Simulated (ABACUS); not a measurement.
## Electronic-structure run, with input and output: W (part 1 of 2)

W (Im-3m, 1 atom in the cell), computed with Kohn-Sham DFT of a periodic cell, WC, PseudoDojo NC SR 0.5 PBE stringent, no spin polarisation (ABACUS 3.10.1).

The structure derives from an entry of the Crystallography Open Database.

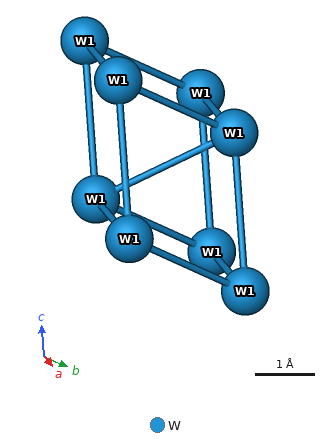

The input geometry (ball-and-stick view of the cell of the calculation, seen at an oblique angle; atoms are numbered from 1 in the order of the input).

**Key numbers**

- outcome: converged
- space group (tolerance 0.01 Å): Im-3m (229)
- electrons treated: 14
- free energy: −2062.6506 eV
- Fermi energy of the self-consistent step: 22.548 eV
- gap on the k-point mesh: none (metallic)
- pressure: −0.40 GPa
- largest force (length of the vector): under 0.001 eV/Å
- hardware: 4 threads of Intel Xeon (Sapphire Rapids), 16 GiB of memory available, shared host

**Notes**

Spin–orbit coupling is left out, which matters for W.

**The input**
```python
"""ABACUS run from a structure file: ASE reads it, the script writes STRU, KPT and INPUT."""
import re
import subprocess
import spglib
from ase import Atoms
from ase.io import read
from ase.units import Bohr

atoms = read("W.cif")
cell, frac, numbers = spglib.standardize_cell((atoms.cell[:], atoms.get_scaled_positions(), atoms.numbers), to_primitive=True, symprec=1e-4)
atoms = Atoms(numbers=numbers, cell=cell, scaled_positions=frac, pbc=True)  # the primitive cell
atoms = atoms[(-atoms.numbers).argsort(kind="stable")]  # ABACUS lists atoms element by element
pseudo = {'W': 'W.upf'}
orbital = {}
magmoms = None
kmesh = [10, 10, 10]
params = {
    'suffix': 'W',
    'calculation': 'scf',
    'basis_type': 'pw',
    'pseudo_dir': './',
    'symmetry': 1,
    'dft_functional': 'wc',
    'ecutwfc': 74,
    'pseudo_rcut': 10,
    'nspin': 1,
    'nbands': 17,
    'ks_solver': 'dav',
    'smearing_method': 'fd',
    'smearing_sigma': 0.00367493,
    'scf_thr': 1e-08,
    'scf_nmax': 100,
    'mixing_type': 'broyden',
    'mixing_beta': 0.7,
    'cal_force': 1,
    'cal_stress': 1,
    'out_chg': 1,
    'kpar': 4,
}

symbols = atoms.get_chemical_symbols()
elements = list(dict.fromkeys(symbols))
lines = ["ATOMIC_SPECIES"] + [f"{e} {atoms.get_masses()[symbols.index(e)]:.4f} {pseudo[e]}" for e in elements]
if orbital:
    lines += ["", "NUMERICAL_ORBITAL"] + [orbital[e] for e in elements]
lines += ["", "LATTICE_CONSTANT", f"{1 / Bohr:.10f}", "", "LATTICE_VECTORS"]
lines += [" ".join(f"{x:.10f}" for x in v) for v in atoms.cell]
lines += ["", "ATOMIC_POSITIONS", "Direct"]
for e in elements:
    lines += ["", e, "0.0", str(symbols.count(e))]
    for i, p in enumerate(atoms.get_scaled_positions(wrap=False)):
        if symbols[i] == e:
            mag = "" if magmoms is None else " mag " + " ".join(str(x) for x in (magmoms[i] if isinstance(magmoms[i], list) else [magmoms[i]]))
            lines.append(" ".join(f"{x:.10f}" for x in p) + " 1 1 1" + mag)
open("STRU", "w").write("\n".join(lines) + "\n")
open("KPT", "w").write("K_POINTS\n0\nGamma\n%d %d %d 0 0 0\n" % tuple(kmesh))
open("INPUT", "w").write("INPUT_PARAMETERS\n" + "".join(f"{k:<20s}{v}\n" for k, v in params.items()))

done = subprocess.run(['mpirun', '-np', '4', 'abacus'])
if done.returncode:
    raise SystemExit(done.returncode)
log = open("OUT.W/running_scf.log").read()
print("final energy (eV):", re.findall(r"FINAL_ETOT_IS (\S+)", log))
```

**File W.cif**
```
data_W
_cell_length_a 3.16469000
_cell_length_b 3.16469000
_cell_length_c 3.16469000
_cell_angle_alpha 90.00000000
_cell_angle_beta 90.00000000
_cell_angle_gamma 90.00000000
_space_group_name_H-M_alt 'Im-3m'
_space_group_name_Hall '-I 4 2 3'
_space_group_IT_number 229
loop_
_space_group_symop_operation_xyz
'x,y,z'
'-x,-y,-z'
'-y,x,z'
'y,-x,-z'
'-x,-y,z'
'x,y,-z'
'y,-x,z'
'-y,x,-z'
'x,-y,-z'
'-x,y,z'
'-y,-x,-z'
'y,x,z'
'-x,y,-z'
'x,-y,z'
'y,x,-z'
'-y,-x,z'
'z,x,y'
'-z,-x,-y'
'z,-y,x'
'-z,y,-x'
'z,-x,-y'
'-z,x,y'
'z,y,-x'
'-z,-y,x'
'-z,x,-y'
'z,-x,y'
'-z,-y,-x'
'z,y,x'
'-z,-x,y'
'z,x,-y'
'-z,y,x'
'z,-y,-x'
'y,z,x'
'-y,-z,-x'
'x,z,-y'
'-x,-z,y'
'-y,z,-x'
'y,-z,x'
'-x,z,y'
'x,-z,-y'
'-y,-z,x'
'y,z,-x'
'-x,-z,-y'
'x,z,y'
'y,-z,-x'
'-y,z,x'
'x,-z,y'
'-x,z,-y'
'x+1/2,y+1/2,z+1/2'
'-x+1/2,-y+1/2,-z+1/2'
'-y+1/2,x+1/2,z+1/2'
'y+1/2,-x+1/2,-z+1/2'
'-x+1/2,-y+1/2,z+1/2'
'x+1/2,y+1/2,-z+1/2'
'y+1/2,-x+1/2,z+1/2'
'-y+1/2,x+1/2,-z+1/2'
'x+1/2,-y+1/2,-z+1/2'
'-x+1/2,y+1/2,z+1/2'
'-y+1/2,-x+1/2,-z+1/2'
'y+1/2,x+1/2,z+1/2'
'-x+1/2,y+1/2,-z+1/2'
'x+1/2,-y+1/2,z+1/2'
'y+1/2,x+1/2,-z+1/2'
'-y+1/2,-x+1/2,z+1/2'
'z+1/2,x+1/2,y+1/2'
'-z+1/2,-x+1/2,-y+1/2'
'z+1/2,-y+1/2,x+1/2'
'-z+1/2,y+1/2,-x+1/2'
'z+1/2,-x+1/2,-y+1/2'
'-z+1/2,x+1/2,y+1/2'
'z+1/2,y+1/2,-x+1/2'
'-z+1/2,-y+1/2,x+1/2'
'-z+1/2,x+1/2,-y+1/2'
'z+1/2,-x+1/2,y+1/2'
'-z+1/2,-y+1/2,-x+1/2'
'z+1/2,y+1/2,x+1/2'
'-z+1/2,-x+1/2,y+1/2'
'z+1/2,x+1/2,-y+1/2'
'-z+1/2,y+1/2,x+1/2'
'z+1/2,-y+1/2,-x+1/2'
'y+1/2,z+1/2,x+1/2'
'-y+1/2,-z+1/2,-x+1/2'
'x+1/2,z+1/2,-y+1/2'
'-x+1/2,-z+1/2,y+1/2'
'-y+1/2,z+1/2,-x+1/2'
'y+1/2,-z+1/2,x+1/2'
'-x+1/2,z+1/2,y+1/2'
'x+1/2,-z+1/2,-y+1/2'
'-y+1/2,-z+1/2,x+1/2'
'y+1/2,z+1/2,-x+1/2'
'-x+1/2,-z+1/2,-y+1/2'
'x+1/2,z+1/2,y+1/2'
'y+1/2,-z+1/2,-x+1/2'
'-y+1/2,z+1/2,x+1/2'
'x+1/2,-z+1/2,y+1/2'
'-x+1/2,z+1/2,-y+1/2'
loop_
_atom_site_label
_atom_site_type_symbol
_atom_site_symmetry_multiplicity
_atom_site_Wyckoff_symbol
_atom_site_fract_x
_atom_site_fract_y
_atom_site_fract_z
_atom_site_occupancy
W1 W 2 a 0.0000000000 0.0000000000 0.0000000000 1
```

**File INPUT**
```
INPUT_PARAMETERS
suffix              W
calculation         scf
basis_type          pw
pseudo_dir          ./
symmetry            1
dft_functional      wc
ecutwfc             74
pseudo_rcut         10
nspin               1
nbands              17
ks_solver           dav
smearing_method     fd
smearing_sigma      0.00367493
scf_thr             1e-08
scf_nmax            100
mixing_type         broyden
mixing_beta         0.7
cal_force           1
cal_stress          1
out_chg             1
kpar                4
```

**File STRU**
```
ATOMIC_SPECIES
W 183.8400 W.upf

LATTICE_CONSTANT
1.8897261258

LATTICE_VECTORS
-1.5823450000 1.5823450000 1.5823450000
1.5823450000 -1.5823450000 1.5823450000
1.5823450000 1.5823450000 -1.5823450000

ATOMIC_POSITIONS
Direct

W
0.0
1
-0.0000000000 0.0000000000 0.0000000000 1 1 1
```

**File KPT**
```
K_POINTS
0
Gamma
10 10 10 0 0 0
```

Run as:
```bash
OMP_NUM_THREADS=1 python run_abacus.py > log
```

**Log**
```
ABACUS v3.10.1

               Atomic-orbital Based Ab-initio Computation at UStc

 ------------------------------------------------------------------------------------

 READING GENERAL INFORMATION
                           global_out_dir = OUT.W/
                           global_in_card = INPUT
                               pseudo_dir = ./
                              orbital_dir =
                                    DSIZE = 4
                                    GSIZE = 1

 READING UNITCELL INFORMATION
                                    ntype = 1
                  lattice constant (Bohr) = 1.88973
              lattice constant (Angstrom) = 1

 READING ATOM TYPE 1
                               atom label = W
                      L=0, number of zeta = 1
                      L=1, number of zeta = 1
                      L=2, number of zeta = 1
             number of atom for this type = 1

                        TOTAL ATOM NUMBER = 1
DIRECT COORDINATES
    atom                   x                   y                   z     mag                  vx                  vy                  vz
taud_W1            0.0000000000        0.0000000000        0.0000000000  0.0000        0.0000000000        0.0000000000        0.0000000000

                          Volume (Bohr^3) = 106.945
                             Volume (A^3) = 15.8476

 Lattice vectors: (Cartesian coordinate: in unit of a_0)
             -1.58234            +1.58234            +1.58234
             +1.58234            -1.58234            +1.58234
             +1.58234            +1.58234            -1.58234
 Reciprocal vectors: (Cartesian coordinate: in unit of 2 pi/a_0)
                   +0           +0.315987           +0.315987
            +0.315987                  +0           +0.315987
            +0.315987           +0.315987                  +0
 The esolver type has been set to : ksdft_pw

                PAO radial cut off (Bohr) = 10

 Read in pseudopotential file is W.upf
                     pseudopotential type = NC
          exchange-correlation functional = PBE
                 nonlocal core correction = 1
                        valence electrons = 14
                                     lmax = 3
                           number of zeta = 4
                     number of projectors = 8
                           L of projector = 0
                           L of projector = 0
                           L of projector = 1
                           L of projector = 1
                           L of projector = 2
                           L of projector = 2
                           L of projector = 3
                           L of projector = 3
 XC functional updated to : wc
          exchange-correlation functional = WC
     initial pseudo atomic orbital number = 10

 SETUP THE ELECTRONS NUMBER
             electron number of element W = 14
       total electron number of element W = 14
            AUTOSET number of electrons:  = 14
                           occupied bands = 7
                                   NBANDS = 17
                                   NLOCAL = 9

%%%%%%%%%%%%%%%%%%%%%%%%%%%%%%%%%%%%%%%%%%%%%%%%%%%%%%%%%%%%%%%%%%%%%%%%%%%%%%%%%%%%%%%%%%%%%%%%%%%%%%%%%%
 Warning: the number of valence electrons in pseudopotential > 6 for W: [Xe] 4f14 5d4 6s2
 Pseudopotentials with additional electrons can yield (more) accurate outcomes, but may be less efficient.
 If you're confident that your chosen pseudopotential is appropriate, you can safely ignore this warning.
%%%%%%%%%%%%%%%%%%%%%%%%%%%%%%%%%%%%%%%%%%%%%%%%%%%%%%%%%%%%%%%%%%%%%%%%%%%%%%%%%%%%%%%%%%%%%%%%%%%%%%%%%%

 SETUP THE PLANE WAVE BASIS
 energy cutoff for charge/potential (unit:Ry) = 296
            fft grid for charge/potential = [ 30, 30, 30 ]
                        fft grid division = [ 1, 1, 1 ]
        big fft grid for charge/potential = [ 30, 30, 30 ]
                                     nbxx = 27000
                                     nrxx = 27000

 SETUP PLANE WAVES FOR CHARGE/POTENTIAL
                    number of plane waves = 9213
                         number of sticks = 603

 PARALLEL PW FOR CHARGE/POTENTIAL
     PROC   COLUMNS(POT)             PW
        1            603           9213
 --------------- sum -------------------
        1            603           9213
                            number of |g| = 125
                                  max |g| = 26.7592
                                  min |g| = 0

----------- Double Check Mixing Parameters Begin ------------
mixing_type: broyden
mixing_beta: 0.7
mixing_gg0: 1
mixing_gg0_min: 0.1
mixing_ndim: 8
----------- Double Check Mixing Parameters End ------------

 LATTICE VECTORS: (CARTESIAN COORDINATE: IN UNIT OF A0)
             -1.58234            +1.58234            +1.58234
             +1.58234            -1.58234            +1.58234
             +1.58234            +1.58234            -1.58234
                       right hand lattice = 1
                                   NORM_A = 2.7407
                                   NORM_B = 2.7407
                                   NORM_C = 2.7407
                           ALPHA (DEGREE) = 109.471
                           BETA  (DEGREE) = 109.471
                           GAMMA (DEGREE) = 109.471

 The lattice vectors have been changed (STRU_SIMPLE.cif)

(for optimal symmetric configuration:)
                             BRAVAIS TYPE = 2
                     BRAVAIS LATTICE NAME = 02. Cubic I (body-centered)
                                    ibrav = 2
                                    IBRAV = 2
                                  BRAVAIS = BODY CENTERED CUBIC
                       LATTICE CONSTANT A = 3.16469
Original cell was already a primitive cell.
                        ROTATION MATRICES = 48
              PURE POINT GROUP OPERATIONS = 48
                   SPACE GROUP OPERATIONS = 48
                              POINT GROUP = O_h
               POINT GROUP IN SPACE GROUP = O_h

 SETUP K-POINTS
                                    nspin = 1
                   Input type of k points = Monkhorst-Pack(Gamma)
                                   nkstot = 1000
                       right hand lattice = 1
(for reciprocal lattice: )
                             BRAVAIS TYPE = 3
                     BRAVAIS LATTICE NAME = 03. Cubic F (face-centered)
                                    ibrav = 3
                       right hand lattice = 1
(for k-lattice: )
                             BRAVAIS TYPE = 3
                     BRAVAIS LATTICE NAME = 03. Cubic F (face-centered)
                                    ibrav = 3
                       right hand lattice = 1
                        ROTATION MATRICES = 48
                               nkstot_ibz = 47
K-POINTS REDUCTION ACCORDING TO SYMMETRY
     IBZ    DIRECT_X    DIRECT_Y    DIRECT_Z  WEIGHT  ibz2bz
       1  0.00000000  0.00000000  0.00000000  0.0010       0
       2 -0.10000000  0.10000000  0.00000000  0.0120       1
       3 -0.20000000  0.20000000  0.00000000  0.0120       2
       4 -0.30000000  0.30000000  0.00000000  0.0120       3
       5 -0.40000000  0.40000000  0.00000000  0.0120       4
       6  0.50000000  0.50000000  0.00000000  0.0060       5
       7  0.10000000  0.10000000 -0.20000000  0.0240      11
       8 -0.10000000 -0.20000000  0.30000000  0.0480      12
       9 -0.40000000  0.30000000  0.10000000  0.0480      13
      10  0.50000000  0.40000000  0.10000000  0.0480      14
      11 -0.20000000 -0.20000000  0.40000000  0.0240      22
      12  0.50000000  0.30000000  0.20000000  0.0480      23
      13  0.40000000  0.40000000  0.20000000  0.0240      24
      14  0.40000000  0.30000000  0.30000000  0.0240      33
      15 -0.10000000 -0.10000000  0.30000000  0.0080     111
      16 -0.10000000 -0.20000000  0.40000000  0.0240     112
      17  0.50000000  0.30000000  0.10000000  0.0240     113
      18  0.40000000  0.40000000  0.10000000  0.0120     114
      19 -0.10000000  0.10000000  0.10000000  0.0060     119
      20  0.50000000  0.20000000  0.20000000  0.0240     122
      21  0.40000000  0.30000000  0.20000000  0.0480     123
      22 -0.20000000  0.20000000  0.10000000  0.0240     128
      23  0.30000000  0.30000000  0.30000000  0.0080     133
      24 -0.30000000  0.30000000  0.10000000  0.0240     137
      25 -0.30000000  0.20000000  0.20000000  0.0240     138
      26 -0.40000000  0.40000000  0.10000000  0.0240     146
```
